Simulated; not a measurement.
System: MnAl$_{15}$As$_{16}$ (cell charge −1, with a compensating background) (cell with a defect).

Input file:

```
crystal:
  lattice:
    - [-5.727912321, -5.727912321, 5.727912321]
    - [5.727912321, 5.727912321, 5.727912321]
    - [-5.727912321, 5.727912321, -5.727912321]
  atoms:
    - { symbol: Mn, position: [0.7500292804, 0.4999025425, 0.7497611902], spin: 1.0 }
    - { symbol: Al, position: [-0.0025459219, 0.5000024571, 0.4974823766] }
    - { symbol: Al, position: [0.7501102873, 0.7473956235, 0.4975647997] }
    - { symbol: Al, position: [0.2500507149, 0.4999557096, 0.2497710861] }
    - { symbol: Al, position: [0.0023414719, 0.7522911933, 0.2493805934] }
    - { symbol: Al, position: [0.7500662485, -4.29796e-05, 0.2497685612] }
    - { symbol: Al, position: [0.4977783182, 0.5000104554, -0.0028268031] }
    - { symbol: Al, position: [0.2496774227, 0.7522799017, 0.0020069636] }
    - { symbol: Al, position: [0.0023524109, -0.000350076, 0.0020507127] }
    - { symbol: Al, position: [0.75005368, 0.2477487562, -0.0028679581] }
    - { symbol: Al, position: [0.4978576262, 0.7473692285, 0.7497737779] }
    - { symbol: Al, position: [0.250076008, -4.07213e-05, 0.7497653891] }
    - { symbol: Al, position: [-0.0025449075, 0.2477547239, 0.7497354909] }
    - { symbol: Al, position: [0.5026771976, 0.0003078336, 0.502373582] }
    - { symbol: Al, position: [0.2504753396, 0.2526609623, 0.5024183525] }
    - { symbol: Al, position: [0.5027370031, 0.2526298075, 0.2501519772] }
    - { symbol: As, position: [0.0024040297, 0.7523650665, 0.0020947771] }
    - { symbol: As, position: [0.2486927009, 0.7500387421, 0.749757753] }
    - { symbol: As, position: [0.0001686527, -0.001378719, 0.7497979556] }
    - { symbol: As, position: [0.4999947834, 0.7484780788, 0.499684871] }
    - { symbol: As, position: [0.2514933083, 0.0014295784, 0.5012504333] }
    - { symbol: As, position: [-0.0013978157, 0.2499311865, 0.4996755356] }
    - { symbol: As, position: [0.7500834038, 0.7500354724, 0.248391249] }
    - { symbol: As, position: [0.5015413457, 0.0013921939, 0.2511802579] }
    - { symbol: As, position: [0.2515049384, 0.2514589845, 0.2511885332] }
    - { symbol: As, position: [0.0001201725, 0.5000123506, 0.2483278615] }
    - { symbol: As, position: [0.7500770141, -0.0014025007, -0.0001574183] }
    - { symbol: As, position: [0.5000017113, 0.2499383515, -0.0017028948] }
    - { symbol: As, position: [0.2486232056, 0.500016386, -0.0001577667] }
    - { symbol: As, position: [0.750043717, 0.2475240973, 0.7497224381] }
    - { symbol: As, position: [0.4976991551, 0.5000200736, 0.7498111853] }
    - { symbol: As, position: [0.7501219133, 0.5000075248, 0.4974172874] }
  host:
    lattice:
      - [0.0, 2.8639561605, 2.8639561605]
      - [2.8639561605, 0.0, 2.8639561605]
      - [2.8639561605, 2.8639561605, 0.0]
    atoms:
      - { symbol: Al, position: [0.0, 0.0, 0.0] }
      - { symbol: As, position: [0.75, 0.75, 0.75] }
total_charge: -1
basis:
  ecutwfc: 420
  xc_grid: 2
kpoints:
  mp_grid: { grid: [2, 2, 2], shift: [0.5, 0.5, 0.5] }
hamiltonian:
  xc: pbe
scf:
  occupations: { method: gaussian, width: 0.01 }
output:
  forces: true
  stress: false
  eigenvalues: true
  populations: true
  charged_corrections:
    defect_position: [0.75, 0.5, 0.75]
    epsilon: [[11.5641, 0.0, 0.0], [0.0, 11.5641, 0.0], [0.0, 0.0, 11.5641]]
  write_density: true
  write_potential: true
  elf: true
  volumetric_format: npy
magnetization:
  spin_polarized: true
relax:
  adjacent_minimum: "off"
  f_tol: 0.025
  max_steps: 45
```

Launched as:

```sh
dft run input.yaml --threads 4 --pin off --max-ram 10240MiB --backend cpu --events-out ev --progress --plain --runs-dir out
```

Spin-polarised.

The calculation used DFT PBE, scalar-relativistic, plane waves, PAW.

What will maps of the valence pseudo-density, electron localisation function and spin density show?

Answer. Al–As (2.45 Å): ρ is about 0.48 e/Å³ halfway; the ELF peaks at about 0.90 between the atoms, as expected for localised, covalent bonding.
Mn–As (2.50 Å): ρ is about 0.44 e/Å³ halfway; the ELF peaks at about 0.80 between the atoms.
The largest spin moments sit on Mn: +3.9 μB in one cell of 32 atoms: a single local moment. The cell of the calculation (32 atoms) carries 5.0 μB of net spin moment.

Does the calculation make it a metal, or give it a gap?

Answer. It is gapped, with a Kohn–Sham gap of 1.4 eV at the computed k-points, an upper bound to the gap of this method.

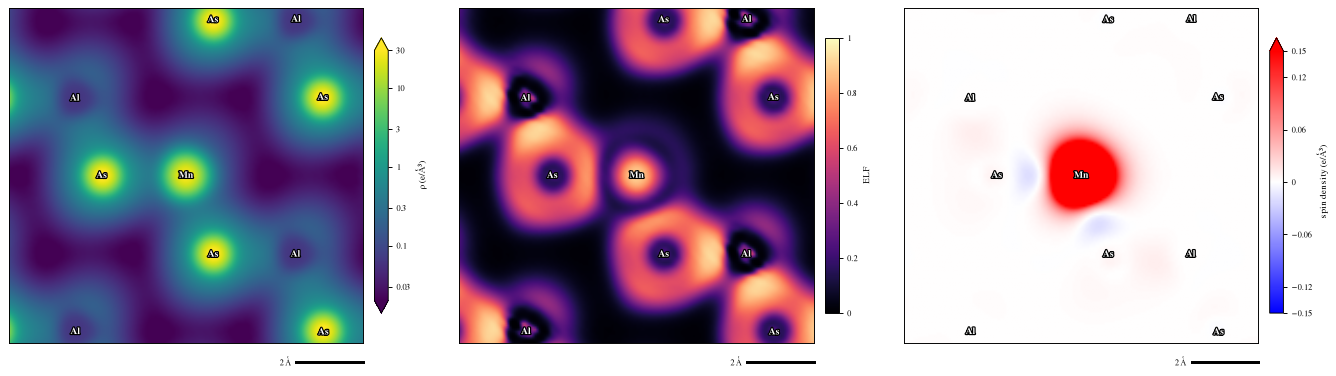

Computed valence pseudo-density, electron localisation function and spin density on the (001) plane of the calculation cell, in this order. 

Core electrons are frozen (PAW), and the valence fields are smoothed inside the atomic spheres.

The PBE relaxation behind this (32 atoms in its input) took 59 s of wall time on 4 threads of Intel Xeon 6975P-C (Granite Rapids), with a peak memory of 3.1 GiB. The machine was shared, and the program was a development build.
